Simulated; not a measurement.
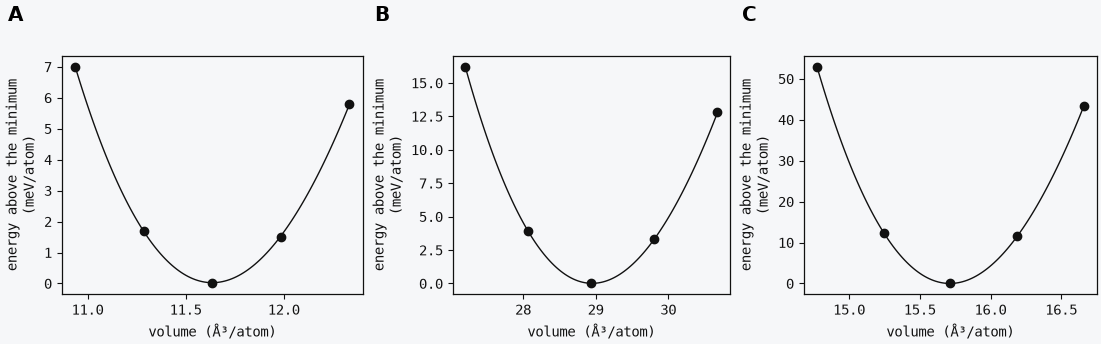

Each panel shows the energy above the minimum against volume for one of these solids: CaCd₂Sb₂, P-3m1 (No. 164); Li₂CN₂, I4/mmm (No. 139); TaRu, P4/mmm (No. 123).

Computed with an electronic-structure code: third-order Birch-Murnaghan fit to density functional energies at scaled volumes of the given relaxed cell, shape and atoms relaxed at each volume (as far as symmetry leaves them free); energies count from the fitted minimum; plane waves with PAW datasets, Γ-centred k mesh. Level: r2SCAN, no spin polarisation.

**Which panel belongs to which solid?**

A is Li₂CN₂ (energy above the minimum from 0.0 meV/atom to 7.0 meV/atom, V0 11.64 Å³/atom, B0 48.3 GPa); B is CaCd₂Sb₂ (energy above the minimum from 0.0 meV/atom to 16.2 meV/atom, V0 28.95 Å³/atom, B0 44.1 GPa); C is TaRu (energy above the minimum from 0.0 meV/atom to 52.9 meV/atom, V0 15.71 Å³/atom, B0 270 GPa).

For CaCd₂Sb₂, limits of the calculation: a crossing between the sampled k points may be missed; odd k mesh can miss points on the zone edge.

Run times: 15 of the runs behind this (inputs of 2 to 5 atoms) took 29 s to 2.9 min of wall time each (median 75 s), on one thread of Arm Neoverse N1 or Arm Neoverse V2 (where recorded). Some hosts were shared, and the program was a development build.
